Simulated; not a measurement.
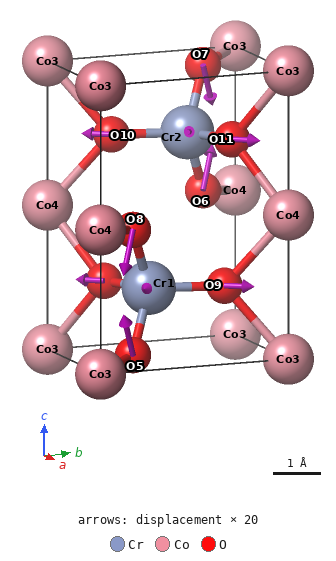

A relaxation of a crystal of CrCoO₄ (built on the database type) (coarse preliminary run). The starting structure is drawn; purple arrows show the displacements (the part carried along by the change of the cell is left out), magnified 20 times.

The picture is a ball-and-stick view of the cell of the calculation, seen slightly off an axis.

Case: structure reported for this formula (Cmcm, No. 63).

These are results of an electronic-structure code, DFT PBE, scalar-relativistic, plane waves, PAW, not measurements.

The input:
```yaml
crystal:
  lattice:
    - [2.762, -4.154, 0.0]
    - [2.762, 4.154, 0.0]
    - [0.0, 0.0, 6.234]
  atoms:
    - { symbol: Cr, position: [0.643, 0.357, 0.25] }
    - { symbol: Cr, position: [0.357, 0.643, 0.75] }
    - { symbol: Co, position: [0.0, 0.0, 0.0], spin: 2.64 }
    - { symbol: Co, position: [0.0, 0.0, 0.5], spin: 2.64 }
    - { symbol: O, position: [0.76, 0.24, 0.033] }
    - { symbol: O, position: [0.24, 0.76, 0.533] }
    - { symbol: O, position: [0.24, 0.76, 0.967] }
    - { symbol: O, position: [0.76, 0.24, 0.467] }
    - { symbol: O, position: [0.778, 0.722, 0.25] }
    - { symbol: O, position: [0.222, 0.278, 0.75] }
    - { symbol: O, position: [0.722, 0.778, 0.75] }
    - { symbol: O, position: [0.278, 0.222, 0.25] }
basis:
  ecutwfc: 420
kpoints:
  mp_grid: { grid: [4, 4, 4] }
hamiltonian:
  xc: pbe
scf:
  occupations: { method: gaussian, width: 0.1 }
  lower_state_search: "off"
output:
  forces: true
  stress: true
  eigenvalues: true
  populations: true
magnetization:
  spin_polarized: true
relax:
  adjacent_minimum: "off"
  f_tol: 0.04
  max_steps: 70
  cell: { stress_tol: 0.4 }
```

Command:
```bash
dft run input.yaml --threads 1 --pin off --max-ram 2560MiB --backend cpu --events-out ev --progress --plain --runs-dir out
```

Question: Which element moves most?

Answer: Oxygen: up to 0.056 Å, against 0.015 Å for chromium.

Question: What did the optimiser do to the structure, and how much energy did it gain?

Answer: After 5 accepted moves (6 points after the start) the energy has fallen by 17.2 meV per atom. Largest force component: 1.9 eV/Å at the start, 0.013 eV/Å at the end. Pressure: −1.90 GPa at the start and −0.01 GPa at the end. At 1 point the geometry stayed and the basis and grid were re-selected for the new cell (energy shift of 0.1 meV per atom at most each time). The largest moves relative to the cell, 0.056 Å, are those of O5, O6, O7 and O8. O7 goes along [−1 1 −2]. Largest moves by element: O 0.056 Å, Cr 0.015 Å. Co stays in place. The volume changes by −0.2 %, with a = b 4.988 → 4.979 Å (−0.2 %), c 6.234 → 6.225 Å (−0.1 %), γ 112.8° → 112.3°. Near-neighbour distances that change, for instance: Cr1–O12 1.679 → 1.719 Å, Cr1–O5 1.666 → 1.632 Å, Co3–O5 2.005 → 1.972 Å, Co3–O10 2.095 → 2.074 Å. Among the angles between lasting bonds that change: Cr2–O7–Co3 131.6° → 134.4°, O5–Cr1–O8 108.6° → 106.0°. The space group stays Cmcm (No. 63). The run may lie on a higher electronic state than the lowest, so the end point isn't shown to be the ground-state structure. The run took 9.1 min on 1 thread of Arm Neoverse V1, with other jobs on the host, peak memory 1.4 GiB.
